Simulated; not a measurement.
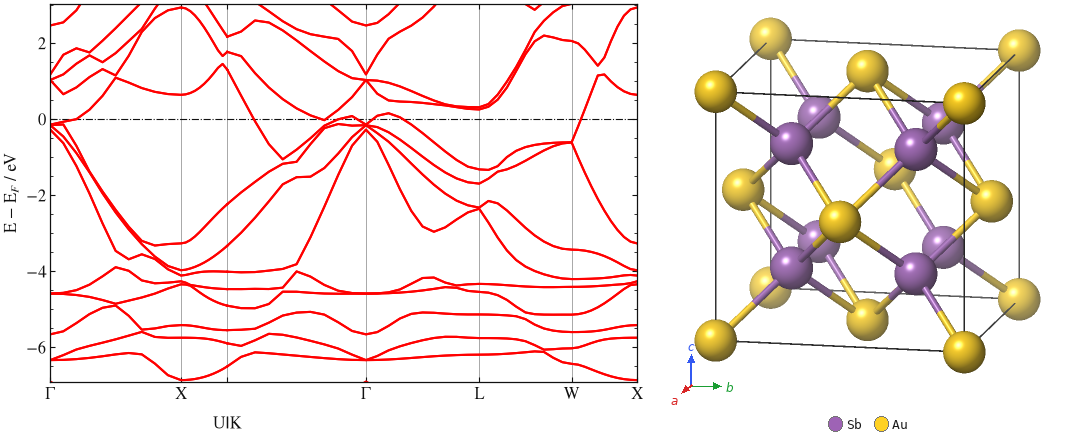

Band structure, beside the structure. Energies are counted from the Fermi level.

System: Sb₂Au, space group Fm-3m (No. 225), 3 atoms in the cell.

```yaml
crystal:
  lattice:
    - [0.00000, 3.44063, 3.44063]
    - [3.44063, 0.00000, 3.44063]
    - [3.44063, 3.44063, 0.00000]
  atoms:
    - { symbol: Sb, position: [0.25000, 0.25000, 0.25000] }
    - { symbol: Sb, position: [0.75000, 0.75000, 0.75000] }
    - { symbol: Au, position: [0.00000, 0.00000, 0.00000] }
```

Method: DFT PBE, spin-orbit coupling, plane waves, PAW, 10×10×10 k mesh, 420 eV cutoff, Gaussian smearing of 0.1 eV.

Metal, semiconductor or insulator?

A metal: bands cross the Fermi level along this path.

On which lines of the path do bands cross the Fermi level?

Bands cross the Fermi level on Γ–X, K–Γ, Γ–L and W–X, and not on X–U and L–W.

Run time: the PBE single point with spin-orbit coupling behind this (3 atoms in its input) took 2 min (wall time) on one thread of Arm Neoverse V1. The host was shared, so the time is rough. The program was a development build.
